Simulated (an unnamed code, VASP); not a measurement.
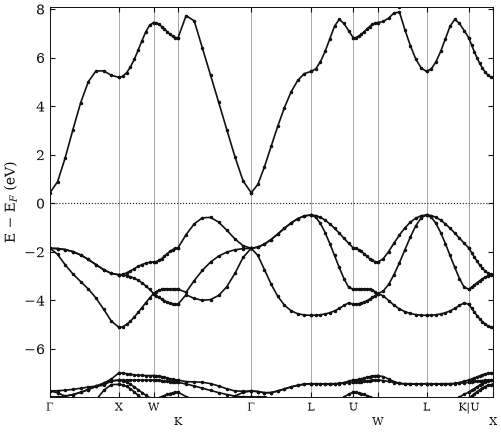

Band structure. Energies are counted from the Fermi level.

Question: Which system does the plot belong to?
A. rocksalt CdO, space group Fm-3m, 2 atoms in the primitive cell (cubic a = 4.690 Å); HSE06
B. BaO₂, space group I4/mmm, 3 atoms in the primitive cell (a = 3.802 Å, c = 6.779 Å (tetragonal axes)); PBEsol
C. rocksalt RbBr, space group Fm-3m (No. 225), 2 atoms in the primitive cell (cubic a = 6.854 Å); PBEsol

Answer: A. The material is gapped. The gap along this path is 0.91 eV and indirect, from the valence-band top at L to the conduction-band bottom at Γ; the smallest direct gap is 2.29 eV, at Γ. Two bands meet at the valence-band top at L: it is doubly degenerate (spin aside). The top valence band spans 2.5 eV and the lowest conduction band 7.4 eV. A face-centred cubic lattice: the path Γ–X–W–K–Γ–L–U–W–L–K|U–X runs through the special points of its Brillouin zone.

VASP 6.6.1; HSE06, VASP PAW PBE potentials, release 64 (Cd, O), no spin polarisation, no spin-orbit coupling, 7×7×7 k mesh, 520 eV cutoff, Gaussian smearing of 0.1 eV.

The PAW data sets were made with another functional. The k mesh is thin for exact exchange. The cell is at 3 GPa in this functional. The cell was derived from a database entry in an earlier step, so it needn't be the measured one.

The hosts were shared, and one program was a development build of the unnamed code.
